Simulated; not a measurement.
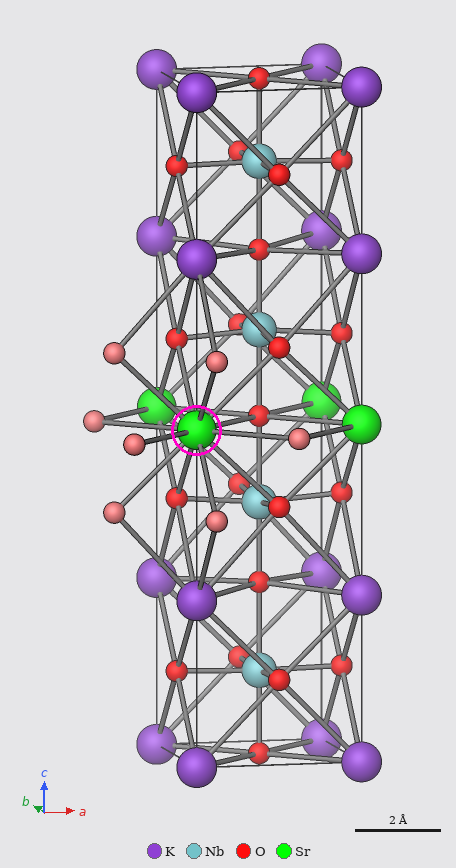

We look at a ball-and-stick model of the crystal slightly off an axis. The conventional unit cell is outlined; an atom on or near a face, edge or corner is repeated at each equivalent position. The neighbours of the ringed atom that lie outside the box are added in fainter colours.

Bond cut-offs: K–O up to 3.50 Å, Nb–O up to 2.54 Å, O–Sr up to 3.39 Å (cut-off distances).

The composition is K₃SrNb₄O₁₂.

### How many neighbours does Nb have, and of what kind?

Six O in a distorted octahedral arrangement at about 1.9 to 2.1 Å.

### What sits at the ringed site, and what is around it?

It is the only strontium atom in the cell, bonded to twelve O in a cuboctahedral arrangement at about 2.8 Å.

### How far does the bonding extend?

The bonds build a three-dimensional framework.

The starting point was a structure based on an entry of the Materials Project. The geometry is the end of a relaxation with the program, DFT PBE, scalar-relativistic, plane waves, PAW.

The PBE cell relaxation behind this (20 atoms in its input) took 4.5 min of wall time on 2 threads of Intel Xeon 6975P-C (Granite Rapids), with a peak memory of 1.5 GiB. The host was shared with other jobs. The program was a development build.
